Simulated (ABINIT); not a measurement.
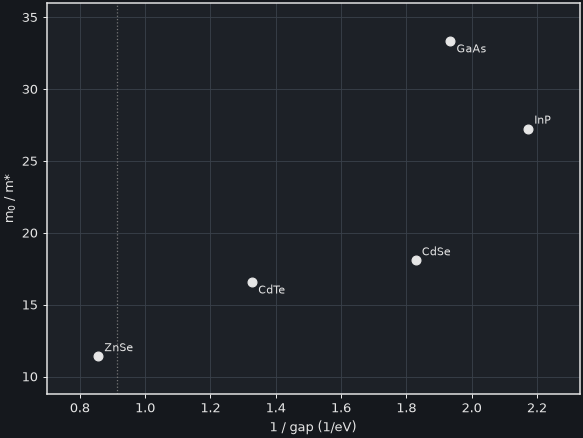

Inverse electron mass at the conduction-band bottom at Γ (harmonic mean of the principal masses, from density-functional perturbation theory in ABINIT) against the inverse direct gap on the same cell, functional and potentials, for zincblende compounds. No spin polarisation, no spin-orbit coupling; potentials: PseudoDojo NC SR LDA v0.4.1 standard, PseudoDojo NC SR PBE v0.4.1 standard, PseudoDojo NC SR PBEsol v0.4 stringent and PseudoDojo NC SR PBEsol v0.4.1 standard.

```csv
compound,functional,a (Å),gap at Γ (eV),m*/m0
InP,LDA,5.869,0.460,0.037
GaAs,PBE,5.653,0.517,0.0300
CdSe,PBE,6.141,0.547,0.055
CdTe,PBEsol,6.410,0.753,0.060
ZnSe,PBEsol,5.668,1.168,0.088
```

CuI (PBE, a = 6.063 Å) has a gap of 1.093 eV (dotted line). Estimate its electron mass.

Answer. The two-band k·p rule m0/m* = 1 + Ep/Eg turns each pair into an energy Ep: InP 12.1, GaAs 16.7, CdSe 9.3, CdTe 11.7 and ZnSe 12.2 eV, with a median of 12.1 eV. Ep varies from compound to compound, so the gap fixes the mass only roughly. With the median, m*/m0 = 1/(1 + 12.1/1.093) = 0.083. The run gives 0.149 (Ep = 6.3 eV), so the estimate is 44 % low.

This Ep is only what the two-band rule gives at this level of theory; tabulated Kane energies are larger. An understated gap makes such a mass too light. Spin-orbit coupling is left out, which matters for I, Te, In, Se and As. InP and GaAs: the cell was built from a pattern and not relaxed, so its bond lengths can be off. The usual form of CdSe is wurtzite, though both occur.

Run times: 12 timed runs behind this (inputs of 2 atoms) took 21 s to 5.7 min of wall time each (median 91 s), on 1 to 4 threads or MPI ranks of various AMD EPYC, Arm Neoverse and Intel Xeon processors. Of these: LDA single point, 23 s on one thread; PBE single point (3 runs), 35 s to 2 min each on 1 to 4 threads or MPI ranks; PBEsol single point (2 runs), 21 to 91 s each on 1 to 4 threads or MPI ranks. This isn't a like-for-like benchmark. The hosts were shared with other jobs, which can slow a run.
